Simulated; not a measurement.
**AlGaN$_{2}$: geometry relaxation**

AlGaN$_{2}$ (P3m1, 4 atoms in the cell), computed with DFT r2SCAN, scalar-relativistic, plane waves, PAW, no spin polarisation.

The structure derives from a Materials Project entry. It belongs to a series of runs on one base structure; here: equal strain along all axes, cell held, atoms relaxed: +2.0 %. Figures and captions count atoms from 1; the log counts them from 0 in places.

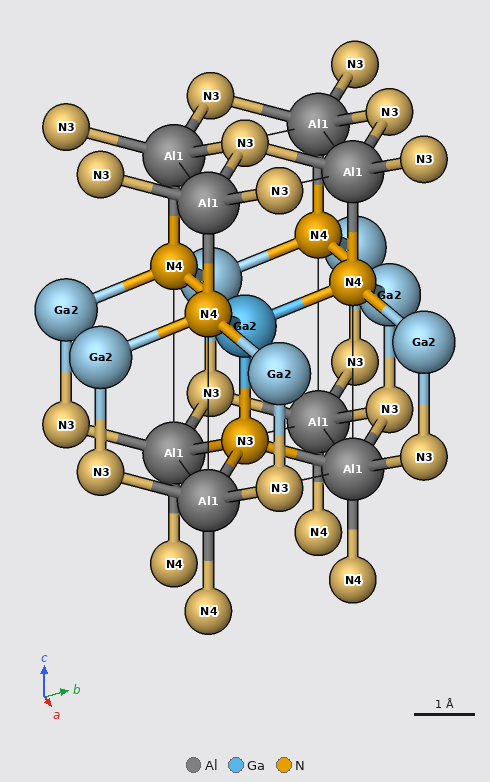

Fig. 1: The starting structure (ball-and-stick view of the cell of the calculation, seen slightly off an axis; neighbours outside the cell are drawn fainter; atoms are numbered from 1 in the order of the input). An atom can appear more than once, as a periodic image. Near neighbours in the periodic cell (some may lie outside the picture): Al has 4 N at 1.93 to 1.94 Å; Ga has 4 N at 1.97 to 2.00 Å; N has 3 Al at 1.94 Å and 1 Ga at 2.00 Å; N has 1 Al at 1.93 Å and 3 Ga at 1.97 Å.

### Results in brief

- outcome: converged
- space group (tolerance 0.01 Å): P3m1 (156)
- electrons treated: 26
- free energy: −5104.7470 eV
- Fermi energy: 9.020 eV
- gap on the k-point mesh: 2.95 eV
- pressure: −10.75 GPa
- final volume: 46.25 Å³
- largest force (length of the vector) at the end: 0.003 eV/Å
- final cell: a = 3.206 Å, b = 3.206 Å, c = 5.195 Å, α = 90.00°, β = 90.00°, γ = 120.00°
- hardware: 1 thread of Arm Neoverse V1, 24 GiB of memory available, shared host
- wall time: 74 s
- peak memory: 0.55 GiB

### Notes

The program warns: the SCF threshold is looser than advised for the printed stress. The cell is under a tension of 10.8 GPa at this level, so it is not at its volume of zero pressure.

### The input
```yaml
crystal:
  lattice:
    - [3.2062313724, 0.0, 0.0]
    - [-1.6031156862, 2.7766778189, 0.0]
    - [0.0, 0.0, 5.1949111113]
  atoms:
    - { symbol: Al, position: [0.0, 0.0, 0.9993125558] }
    - { symbol: Ga, position: [0.6666666667, 0.3333333333, 0.4973012058] }
    - { symbol: "N", position: [0.6666666667, 0.3333333333, 0.1122040995] }
    - { symbol: "N", position: [0.0, 0.0, 0.6275821489] }
basis:
  ecutwfc: 500
kpoints:
  mp_grid: { grid: [12, 12, 6] }
hamiltonian:
  xc: r2scan
scf:
  occupations: { method: gaussian, width: 0.02 }
output:
  forces: true
  stress: true
  eigenvalues: true
  write_density: true
  write_potential: true
  elf: true
  volumetric_format: npy
relax:
  adjacent_minimum: "off"
  f_tol: 0.008
  max_steps: 40
```

Command:
```bash
dft run input.yaml --threads 1 --pin off --max-ram 2560MiB --backend cpu --events-out ev --progress --plain --runs-dir out
```

### Output
```
Warning: output.stress: scf.convergence.dr2_threshold = 6.4e-8 eV (the default of a walk held to its f_tol) is looser than the 4e-10 eV advised for a printed stress (1e-10 eV for each atom of the cell: 4). What an SCF threshold leaves in a stress goes as its square root, and in the free energy as the threshold itself, and one threshold admits the most on a small cell: of the crystals measured, under no hybrid functional and no lock of the moments, on runs that ended without the residual-converged pass, on stresses that held no estimate of that error, the worst erred by over 100 MPa in a component at 1e-7 eV an atom and by under 5 at 1e-10. Every solve of this run answers to scf.convergence.dr2_threshold, and the tensor of one is reported: a single SCF on the reported geometry and on this run's grids (its basis.xc_grid and basis.ecutrho_ratio typed), with scf.convergence.dr2_threshold at 4e-10 eV or tighter, prints it and tightens no other solve. Else set scf.convergence.dr2_threshold to 4e-10 eV or tighter. The threshold is an SCF's pass mark: one that does not reach it within its budget of iterations ends unconverged, or closes short of it on a stop that the run arms, and scf.convergence.dr2_threshold's page says what that costs each kind of run
Engine: dft, aarch64-unknown-linux-gnu
Pseudopotentials: kind: paw
Pseudopotential: Al, paw, valence charge 3, recommended cutoff 500 eV (meta_gga), Al.paw
Pseudopotential: Ga, paw, valence charge 13, recommended cutoff 500 eV (meta_gga), Ga.paw
Pseudopotential: N, paw, valence charge 5, recommended cutoff 500 eV (meta_gga), N.paw
Functional definition: r2SCAN
  parameter k0 = 0.174
  parameter k1 = 0.065
  parameter a1 = 4.9479
  exchange = r2scan_x(k0 = k0, k1 = k1, a1 = a1)
  correlation = r2scan_c
Crystal: 4 atoms, lattice volume = 46.249 Å³
Basis set: ecut = 500 eV, 1165 PW (Γ), exchange–correlation on 96×96×160 points (64 copies of the dense FFT grid, shifted against one another)
Bands: 17, of which v1, the nominal top of the filled ones, is band 13 counted from 1 (12 counted from 0)
Symmetry: 6 space group operations
Space group: P3m1 (ITA 156), of the structure as read, at distance tolerance 3.6e-5 Å
k-points: 100 of 864 (time reversal used)
Non-local potential: Al, projectors of the file, l = 0: 2, l = 1: 2, l = 2: 1
Non-local potential: Ga, projectors of the file, l = 0: 2, l = 1: 2, l = 2: 3, l = 3: 1
Non-local potential: N, projectors of the file, l = 0: 2, l = 1: 2, l = 2: 1
PAW form: soft (Blöchl's): semilocal exchange-correlation on the pseudo side does not see the compensation charge
PAW frozen core: Al, regenerated for the run's functional (the file was generated under x = pbe(κ = 0.804, μ = 0.2195149727645171), c = pbe(β = 0.06672455060314922))
PAW frozen core: Ga, regenerated for the run's functional (the file was generated under x = pbe(κ = 0.804, μ = 0.2195149727645171), c = pbe(β = 0.06672455060314922))
PAW frozen core: N, regenerated for the run's functional (the file was generated under x = pbe(κ = 0.804, μ = 0.2195149727645171), c = pbe(β = 0.06672455060314922))
PAW one-centre angular grid: Al, 302 points (default); XC on 160 Gauss nodes
PAW one-centre angular grid: Ga, 590 points (default); XC on 160 Gauss nodes
PAW one-centre angular grid: N, 302 points (default); XC on 160 Gauss nodes
Initial density: superposition of atomic densities (neutral atoms: chi_scale 0, normalization atom), corrected by the library's trained network
Initial wavefunctions: pseudopotential atomic-orbital guess
Functional: x = r2scan, c = r2scan; τ floored in thin density (d = 2e-4 eV/Å³)
SCF iter   1: F=—  HF=-5104.659278 eV  |F-HF|=—  |Δ(HF+E_count)|=         —  Δρ=9.66e-3  dr2=2.55e-2  dr2_τ=2.09e-1  ethr=1.77e-3  ⟨swp⟩=6.1  Hψ=8842  notcnv=0
preconditioner: auto → none  [insulator: Δε(μ)=2.915 eV  Ē_g=16.316 eV  σ=0.020 eV  W_gap=1.00  n_scr=10 (ndim 8)  ℏωp=27.8 eV  f_vac=0.000  D(μ)=0.00/eV (n_scr^D=0)  ε∞_Penn≈3.9]
SCF iter   2: F=—  HF=-5104.747350 eV  |F-HF|=—  |Δ(HF+E_count)|=   8.81e-2  Δρ=4.38e-3  dr2=5.48e-3  dr2_τ=2.11e-4  ethr=9.81e-5  ⟨swp⟩=3.0  Hψ=4592  notcnv=0
SCF iter   3: F=—  HF=-5104.747025 eV  |F-HF|=—  |Δ(HF+E_count)|=   3.26e-4  Δρ=2.71e-3  dr2=1.38e-3  dr2_τ=1.01e-4  ethr=2.11e-5  ⟨swp⟩=2.0  Hψ=3244  notcnv=0
SCF iter   4: F=—  HF=-5104.746983 eV  |F-HF|=—  |Δ(HF+E_count)|=   4.12e-5  Δρ=7.06e-4  dr2=2.54e-4  dr2_τ=5.81e-5  ethr=5.29e-6  ⟨swp⟩=2.2  Hψ=2884  notcnv=0
SCF iter   5: F=—  HF=-5104.746936 eV  |F-HF|=—  |Δ(HF+E_count)|=   4.77e-5  Δρ=1.92e-4  dr2=1.75e-5  dr2_τ=2.14e-6  ethr=9.75e-7  ⟨swp⟩=2.0  Hψ=2724  notcnv=0
SCF iter   6: F=-5104.746931 eV  HF=-5104.746932 eV  |F-HF|=4.19e-7  |Δ(HF+E_count)|=   4.06e-6  Δρ=5.91e-5  dr2=1.17e-6  dr2_τ=1.67e-7  ethr=6.15e-9  ⟨swp⟩=7.7  Hψ=12631  notcnv=0
SCF 1 converged in 6 iterations: F = -5104.746931 eV  dr2 = 1.17e-6
  greatest PAW one-centre occupation: 0.995 electrons in one spin orbital (limit 2), on the Ga atom at site 1 (counted from 0), in its partial waves of l = 2
relax step   1: F+E_penalty+E_count = -5104.74693121 eV  Δ(F+E_penalty+E_count) = +0.000e0 eV  max|allowed force component| = 4.277e-2 eV/Å  Δτ_max = 0.0000 Å  (6 SCF iters, dr2 threshold 1.60e-6 eV, accepted)
Initial density: handed on by an earlier stage of this run
Initial wavefunctions: those handed on with the density
iter 1 solved again at ethr=6.08e-8 eV; its pass at ethr=3.10e-3 eV (dr2=1.58e-5 eV) is discarded
SCF iter   1: F=—  HF=-5104.746984 eV  |F-HF|=—  |Δ(HF+E_count)|=         —  Δρ=2.75e-4  dr2=1.57e-5  dr2_τ=1.89e-5  ethr=6.08e-8  ⟨swp⟩=1.0  Hψ=5847  notcnv=0
preconditioner: auto → none  [insulator: Δε(μ)=2.947 eV  Ē_g=16.189 eV  σ=0.020 eV  W_gap=1.00  n_scr=10 (ndim 8)  ℏωp=27.8 eV  f_vac=0.000  D(μ)=0.00/eV (n_scr^D=0)  ε∞_Penn≈4.0]
SCF iter   2: F=—  HF=-5104.746992 eV  |F-HF|=—  |Δ(HF+E_count)|=   8.50e-6  Δρ=1.25e-4  dr2=3.13e-6  dr2_τ=7.96e-8  ethr=6.03e-8  ⟨swp⟩=2.2  Hψ=2965  notcnv=0
SCF iter   3: F=—  HF=-5104.746993 eV  |F-HF|=—  |Δ(HF+E_count)|=   4.15e-7  Δρ=4.45e-5  dr2=1.31e-6  dr2_τ=1.00e-7  ethr=1.21e-8  ⟨swp⟩=2.4  Hψ=2944  notcnv=0
SCF iter   4: F=-5104.746993 eV  HF=-5104.746993 eV  |F-HF|=1.71e-8  |Δ(HF+E_count)|=   3.40e-7  Δρ=1.36e-5  dr2=4.11e-8  dr2_τ=4.99e-9  ethr=4.40e-10  ⟨swp⟩=6.0  Hψ=10670  notcnv=0
SCF 2 converged in 4 iterations: F = -5104.746993 eV  dr2 = 4.11e-8
relax step   2: F+E_penalty+E_count = -5104.74699257 eV  Δ(F+E_penalty+E_count) = -6.136e-5 eV  max|allowed force component| = 1.020e-2 eV/Å  Δτ_max = 0.0012 Å  (4 SCF iters, dr2 threshold 1.14e-7 eV, accepted)
SCF iter   1: F=—  HF=-5104.746995 eV  |F-HF|=—  |Δ(HF+E_count)|=         —  Δρ=8.42e-5  dr2=1.98e-6  dr2_τ=1.39e-6  ethr=3.48e-8  ⟨swp⟩=2.1  Hψ=4616  notcnv=0
preconditioner: auto → none  [insulator: Δε(μ)=2.949 eV  Ē_g=16.190 eV  σ=0.020 eV  W_gap=1.00  n_scr=10 (ndim 8)  ℏωp=27.8 eV  f_vac=0.000  D(μ)=0.00/eV (n_scr^D=0)  ε∞_Penn≈4.0]
SCF iter   2: F=—  HF=-5104.746996 eV  |F-HF|=—  |Δ(HF+E_count)|=   1.04e-6  Δρ=3.49e-5  dr2=3.91e-7  dr2_τ=1.54e-8  ethr=7.62e-9  ⟨swp⟩=2.0  Hψ=3530  notcnv=0
SCF iter   3: F=-5104.746996 eV  HF=-5104.746996 eV  |F-HF|=2.55e-8  |Δ(HF+E_count)|=   1.98e-8  Δρ=1.94e-5  dr2=5.93e-8  dr2_τ=2.17e-9  ethr=2.46e-10  ⟨swp⟩=6.0  Hψ=10274  notcnv=0
SCF 3 converged in 3 iterations: F = -5104.746996 eV  dr2 = 5.93e-8
relax step   3: F+E_penalty+E_count = -5104.74699614 eV  Δ(F+E_penalty+E_count) = -3.564e-6 eV  max|allowed force component| = 2.945e-3 eV/Å  Δτ_max = 0.0003 Å  (3 SCF iters, accepted)
iter 1 solved again at ethr=2.28e-10 eV; its pass at ethr=3.10e-3 eV (dr2=5.93e-8 eV) is discarded
SCF iter   1: F=—  HF=-5104.746996 eV  |F-HF|=—  |Δ(HF+E_count)|=         —  Δρ=1.94e-5  dr2=5.93e-8  dr2_τ=2.17e-9  ethr=2.28e-10  ⟨swp⟩=1.0  Hψ=8220  notcnv=0
SCF iter   2: F=-5104.746996 eV  HF=-5104.746996 eV  |F-HF|=8.47e-9  |Δ(HF+E_count)|=   2.83e-8  Δρ=8.85e-6  dr2=1.34e-8  dr2_τ=9.97e-10  ethr=2.28e-10  ⟨swp⟩=7.0  Hψ=9165  notcnv=0
SCF 4 converged in 2 iterations: F = -5104.746996 eV  dr2 = 1.34e-8
```

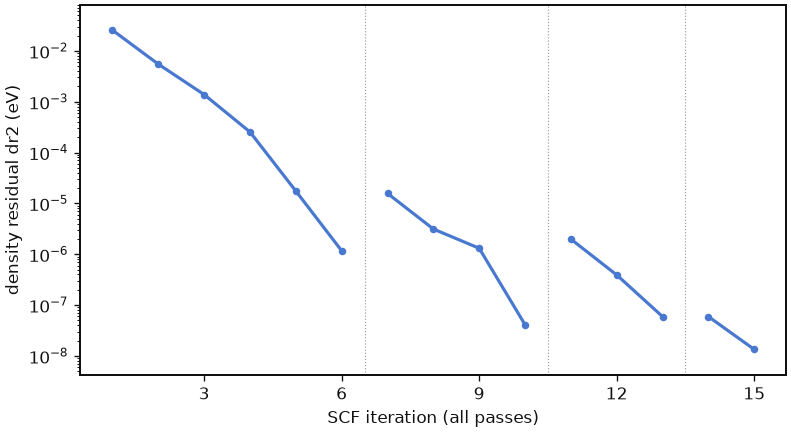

Fig. 2: Convergence of the self-consistent field: density residual dr2 against the SCF iteration. Dotted lines part the SCF passes that the log prints in full.

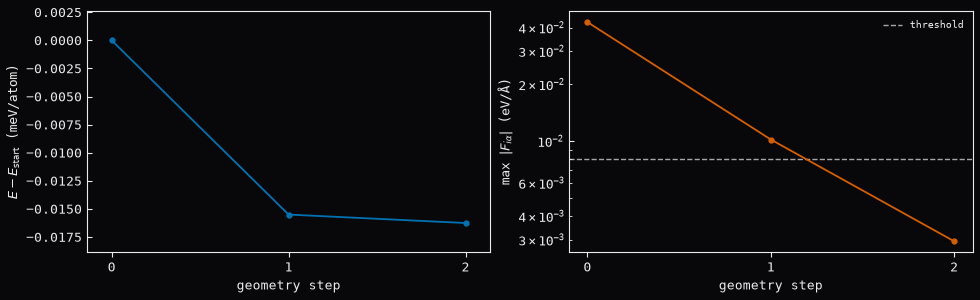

Fig. 3: Progress of the relaxation, step by step (the first geometry is step 0 here and step 1 in the log). The energy falls by next to nothing (0.0 meV per atom) in 2 geometry steps. Largest force component: 0.043 eV/Å at the start, 0.0029 eV/Å at the end. The atoms keep their places (all moves are under 0.005 Å). The cell stays as it was. The space group stays P3m1 (No. 156). (Atoms are counted from 1 in the order of the input.)

```
SCF converged after 2 iterations
Free energy (F): -5104.746996 eV
Harris-Foulkes:  -5104.746996 eV  (|F-HF|=8.47e-9)
Internal energy: -5104.746996 eV  (E = F + TS)
E sigma→0 (E₀):  -5104.746996 eV
Fermi energy:    9.019678 eV
--- Per-component energies (eV) ---
  E_band       = -28.672017
  E_kinetic    = 402.589656
  E_local      = -2607.438598  (includes V_loc(G=0)·N_el)
  E_nonlocal   = 529.995124
  E_hartree    = 1184.187356
  E_xc         = -218.917098
  E_vxc        = -260.507681  (∫ρ·V_xc dr)
  E_paw        = -2739.510418  (= ΣΔE_a)
  E_vpaw       = -475.874416  (= ΣTr[D̂ρ^β])
  E_aug_tail   = -0.000004  (compensation charges beyond the density's cutoff)
  E_vtau       = 14.190321  (kinetic-family band-sum trace: ∫τ·v_τ [+ j·A + Jᵃ·Aᵃ] dr)
  E_ewald      = -1654.880707
  E_core_change = -0.772307  (= ΣΔE_core)
  E_smearing   = -0.000000  (= −TS)
  E_closure    = 0.000000  (closes the sum)
  Σ components = -5104.746996   (vs F -5104.746996, Δ=0.00e0)
--- Forces (eV/Å), atoms counted from 1 ---
  atom   1  Al     0.00000000     0.00000000     0.00021736
  atom   2  Ga     0.00000000    -0.00000000     0.00190302
  atom   3  N      0.00000000    -0.00000000    -0.00298888
  atom   4  N      0.00000000     0.00000000     0.00071954
  max |Σ_I F_I| component: 1.49e-4 eV/Å
--- Stress (GPa, compression-positive) ---
      -10.858608       0.000000      -0.000000
        0.000000     -10.858608       0.000000
       -0.000000       0.000000     -10.537200
  P = ⅓ Tr σ = -10.7515 GPa (-107.515 kbar)
--- Band table (eV; the first three rows and the last of 100) ---
  k-point 0: bands = ["-8.4866", "-7.3108", "-6.0204", "-6.0204", "-5.7743", "-5.7743", "-5.1078", "1.1844", "6.4789", "6.4789", "7.4444", "7.5454", "7.5454", "10.4939", "13.3529", "17.6996", "18.4782"]
  k-point 1: bands = ["-8.4082", "-7.3506", "-6.0204", "-6.0204", "-5.7745", "-5.7745", "-5.2595", "1.5616", "6.5193", "6.5193", "6.7836", "7.5012", "7.5012", "11.0602", "13.4109", "17.5131", "18.4556"]
  k-point 2: bands = ["-8.2065", "-7.4744", "-6.0205", "-6.0205", "-5.7750", "-5.7750", "-5.5422", "2.5166", "5.5004", "6.6135", "6.6135", "7.3994", "7.3994", "12.0314", "13.4856", "17.1300", "18.1163"]
  k-point 99: bands = ["-7.4878", "-6.6511", "-5.9276", "-5.8343", "-5.7921", "-5.2952", "-4.3080", "1.6437", "2.7132", "3.5732", "3.7671", "6.2726", "6.5022", "14.3805", "15.0081", "15.2413", "15.6297"]
--- Relaxed structure (3 steps of the walk, 3 accepted, 0 SCFs on fresh bases) ---
  F+E_penalty+E_count = -5104.74699614 eV   max|allowed force component| = 2.945e-3 eV/Å
  atoms:
    - { symbol: Al, position: [-2.780955524550256e-17, 6.993895177066773e-34, 0.9990526792798915] }
    - { symbol: Ga, position: [0.6666666666666667, 0.33333333333333337, 0.4976045472397671] }
    - { symbol: N, position: [0.6666666666666667, 0.33333333333333337, 0.11226884606612157] }
    - { symbol: N, position: [-2.777805250560745e-17, -4.103855847700338e-34, 0.62747393741422] }
```

### Trajectory as extended XYZ (Å, eV, eV/Å), 3 frames, from step=1 to step=3
```
4
Lattice="3.2062 0.0000 0.0000 -1.6031 2.7767 0.0000 0.0000 0.0000 5.1949" Properties=species:S:1:pos:R:3:forces:R:3 step=1 energy=-5104.74693
Al    0.0000    0.0000    5.1913    0.0000   0.0000  -0.0372
Ga    1.6031    0.9256    2.5834    0.0000   0.0000   0.0427
N     1.6031    0.9256    0.5829    0.0000   0.0000   0.0069
N     0.0000    0.0000    3.2602    0.0000   0.0000  -0.0126
4
Lattice="3.2062 0.0000 0.0000 -1.6031 2.7767 0.0000 0.0000 0.0000 5.1949" Properties=species:S:1:pos:R:3:forces:R:3 step=2 energy=-5104.74699
Al    0.0000    0.0000    5.1902    0.0000   0.0000  -0.0065
Ga    1.6031    0.9256    2.5847    0.0000   0.0000   0.0101
N     1.6031    0.9256    0.5834    0.0000   0.0000  -0.0057
N     0.0000    0.0000    3.2596    0.0000   0.0000   0.0018
4
Lattice="3.2062 0.0000 0.0000 -1.6031 2.7767 0.0000 0.0000 0.0000 5.1949" Properties=species:S:1:pos:R:3:forces:R:3 step=3 energy=-5104.74700
Al    0.0000    0.0000    5.1900    0.0000   0.0000   0.0001
Ga    1.6031    0.9256    2.5850    0.0000   0.0000   0.0020
N     1.6031    0.9256    0.5832    0.0000   0.0000  -0.0030
N     0.0000    0.0000    3.2597    0.0000   0.0000   0.0007
```

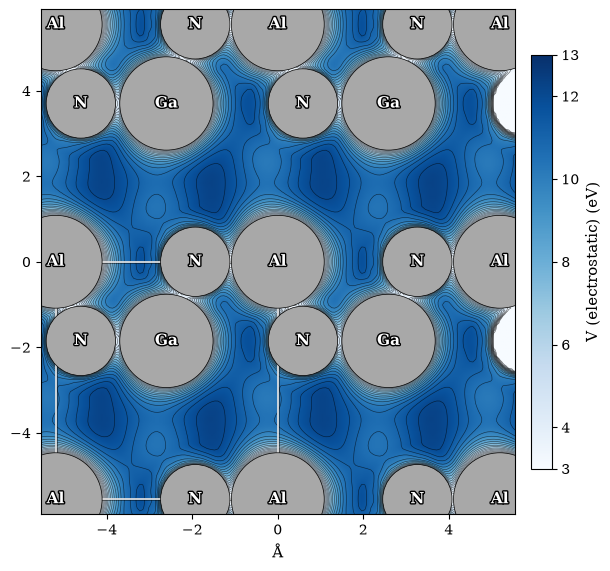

Fig. 4: Electrostatic potential energy of an electron on the (110) plane of the conventional cell. Grey discs, where drawn, cover atomic cores. Outside the cores the potential energy rises away from the atoms and is highest about 1.9 Å from the nearest atoms; outside the discs it spans about 9 eV, and its zero is arbitrary. The fields are those of the smooth PAW valence density.

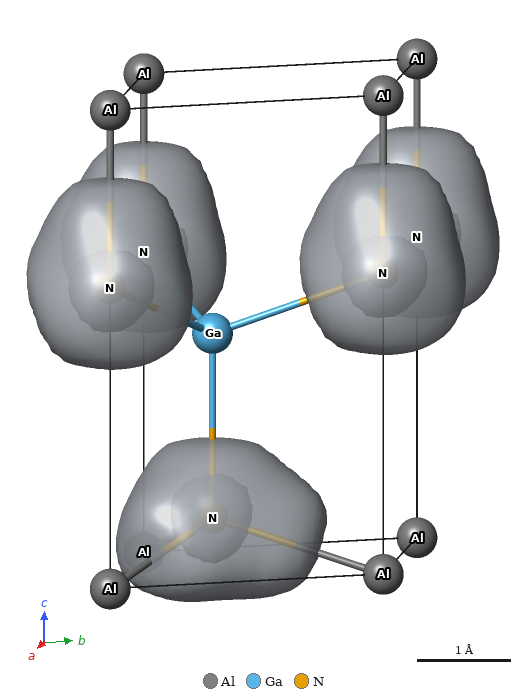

Fig. 5: Isosurface of the electron localisation function at 0.7 (grey), seen at an oblique angle. Core shells and regions of very low density are left out. Sticks mark near contacts. The outline is the cell set on symmetry axes. Values along some short contacts: Al–N (1.93 Å): the ELF is about 0.90 at the midpoint. Ga–N (1.97 Å): the ELF is about 0.45 at the midpoint.
